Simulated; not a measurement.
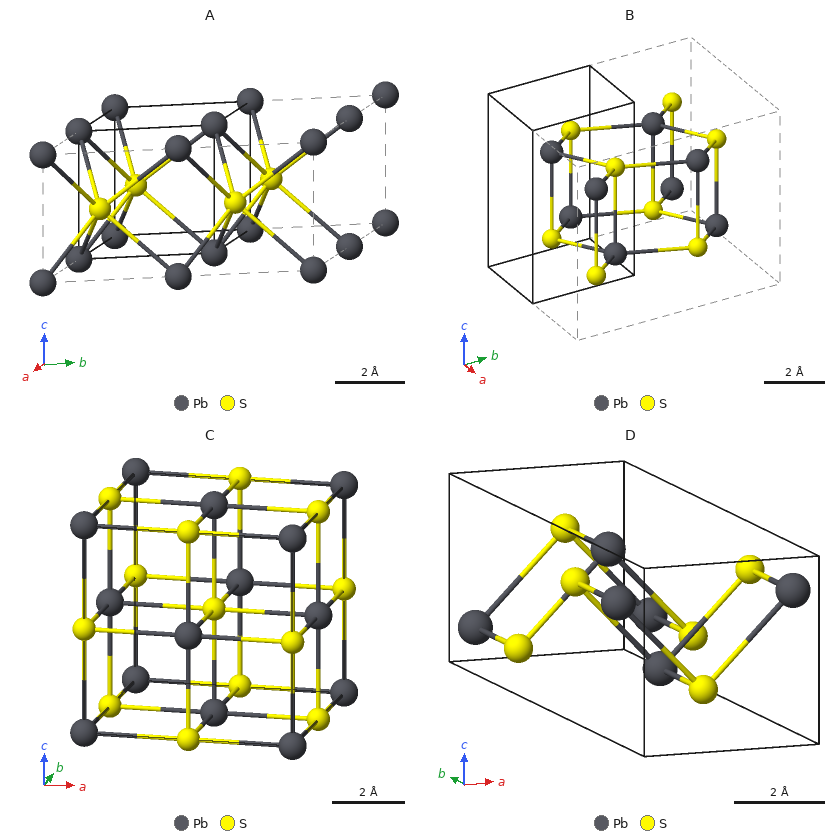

Four structures of PbS, each relaxed to rest (conventional cells in solid outline, small ones repeated, each panel with its own scale). Method: DFT PBE, scalar-relativistic, plane waves, PAW, without spin polarisation.

> Give the type and space group of each panel.

A: tungsten carbide (WC) type, P-6m2; B: 4 atoms a cell on a primitive hexagonal lattice, P6_3/mmc; C: rock salt (NaCl type), Fm-3m; D: 8 atoms a cell on a base-centred orthorhombic lattice, Cmcm.

> Which of these is lowest in energy, and how far above it do the others lie?

C, then D (+38 meV/atom), B (+75 meV/atom) and A (+122 meV/atom), energies at zero smearing.

> Collect the results in a table.

| panel | structure | E − E(lowest) (meV/atom) | volume (Å³/atom) | gap (eV) |
| --- | --- | --- | --- | --- |
| C | Fm-3m | 0 | 27.1 | 0.49 |
| D | Cmcm | 38 | 27.6 | 1.29 |
| B | P6_3/mmc | 75 | 33.0 | 1.45 |
| A | P-6m2 | 122 | 27.4 | metal |

Some of these may be structure types tried for this composition rather than known phases, and the most stable form need not be among them. Gaps are taken on the k-mesh, the band path or extra points of each run.

Cost: 4 timed runs behind this (PBE cell relaxation; inputs of 2 to 4 atoms) needed 2.5 s to 3.8 min of wall time each, on one thread of Arm Neoverse V2 or Intel Xeon 6975P-C (Granite Rapids). The hosts were shared with other jobs. The program was a development build.
